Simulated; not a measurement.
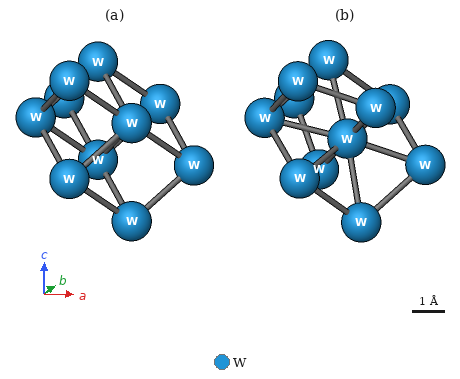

Left: perfect W. Right: the same region with one point defect, after relaxing the atoms in a supercell of 32 sites. Style: ball-and-stick. Shown: the atoms within 3.3 Å of one point, slightly off an axis.

Computed with an electronic-structure code, DFT PBE, scalar-relativistic, plane waves, PAW. Settings: plane-wave cutoff 420 eV; k-point mesh 4 × 4 × 4; occupations gaussian; smearing width 0.1 eV; no spin polarisation. The cell is small and the k-mesh coarse, so the numbers are rough. The axes drawn are those of the host's conventional cell.

### Which defect is it?

An extra tungsten atom is put between the host's atoms (an interstitial).

The charge state of the cell is 0.

### How does the lattice respond?

The W atom starts with 4 W at 1.78 Å around its place and ends with 8 W at 2.31 to 2.71 Å. Of the host's atoms, a tungsten atom moves furthest from its site, by 1.14 Å. The W atom itself moves about 1.19 Å from where it was put, the exact value depending on how a shift of the host is counted.

One of the runs behind this, the PBE single point (32 atoms in its input), took 34 s of wall time on 4 threads of Intel Xeon Platinum 8259CL (Skylake/Cascade Lake), with a peak memory of 3 GiB. The machine was shared, and the program was a development build.
